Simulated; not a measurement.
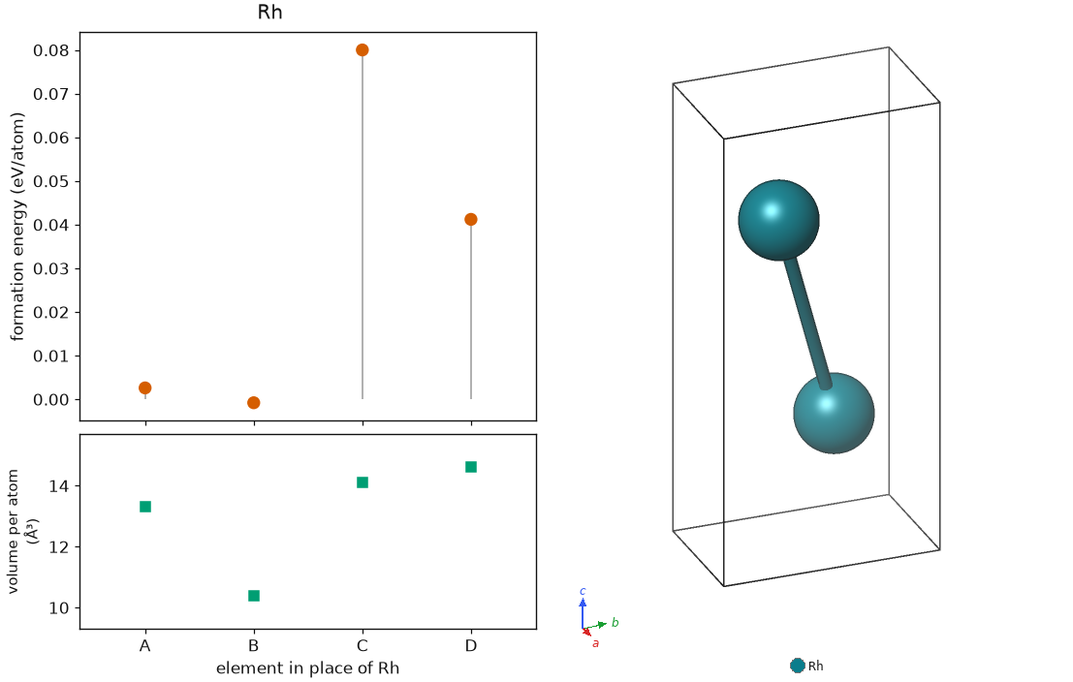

The figure shows the formation energies of the crystals made by putting other elements on the sites of Rh, with the volume per atom below, for Rh, space group P6_3/mmc (No. 194). The labels are replaced by letters. In alphabetical order the cases are: Co; Ir; Pd; Ru. The conventional cell is drawn beside the plot.

Cell as given: a = 2.689 Å, b = 2.689 Å, c = 4.329 Å, α = 90.00°, β = 90.00°, γ = 120.00°; 2 atoms.

Method: elements put in turn on all sites of one element of the given relaxed cell, each crystal relaxed again keeping its symmetry; energy over elements is per atom, over the elements' standard states; plane waves with PAW datasets, Γ-centred k mesh; energies extrapolated to zero smearing. Level: PBEsol.

```csv
setting,value
wave cutoff,420 eV
```

Crystals with magnetic elements were run with spin.

### Which letter stands for which element in place of Rh?

A: Ru (0.0026 eV/atom); B: Co (−0.0008 eV/atom); C: Ir (0.0800 eV/atom); D: Pd (0.0412 eV/atom).

Cost: 5 timed runs behind this (PBEsol cell relaxation; inputs of 2 atoms) took 11 to 78 s of wall time each (median 24 s), on one thread of AMD EPYC 9R45 (Zen 5) or Intel Xeon at 2.7 GHz. The hosts were shared, so the times are rough. The program was a development build.
